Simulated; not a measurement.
System: CoSi₂, space group Fm-3m (No. 225).

Structure:
```xyz
6
Lattice="2.6563 2.6563 0.0000 -2.6563 2.6563 0.0000 0.0000 0.0000 5.3125" Properties=species:S:1:pos:R:3 pbc="T T T"
Co    0.0000    0.0000    0.0000
Co    0.0000    2.6563    2.6563
Si   -1.3281    1.3281    3.9844
Si    1.3281    1.3281    3.9844
Si    1.3281    1.3281    1.3281
Si   -1.3281    1.3281    1.3281
```

Computed with an electronic-structure code: energy, stress and cell of a relaxed crystal along a series of strains, atoms and what the cell freedom names relaxed within the symmetry; plane waves with PAW datasets, Γ-centred k mesh; energies extrapolated to zero smearing. Level: PBEsol, no spin polarisation.

wave cutoff 420 eV; k mesh 10×10×8; occupations Gaussian; smearing width 0.1 eV; strain kind uniaxial along a; cell freedom lengths b and c free, angles held.

What does the calculation give for the energy change against strain? The strain takes the values −4.5, −3.0, −1.5, 0.0, 1.5, 3.0, 4.5 %.

The energy rises on both sides of the starting structure, which is therefore the lowest of these points. The energy change is 14.58 meV/atom at strain −4.5 % and 18.43 meV/atom at 4.5 %; the lowest computed point is at strain 0.0 % (0.00 meV/atom), in a single well. The solid is metallic at every point.

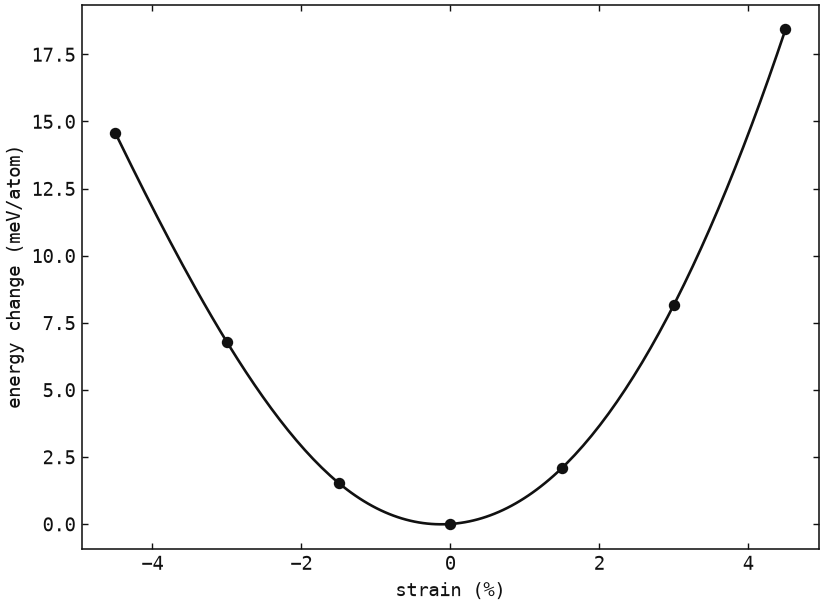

Limits of the calculation: given cell holds a small stress on this mesh; no spin polarisation, a magnetic state may lie lower.

Wall-clock times with 6 atoms in the input: PBEsol single point, 25 s on one thread of AMD EPYC 7R43 (Zen 3); PBEsol cell relaxation (6 runs), 45 to 71 s each on one thread (processor not recorded). The times give a sense of scale, and aren't a controlled comparison. Some hosts were shared, and the program was a development build.
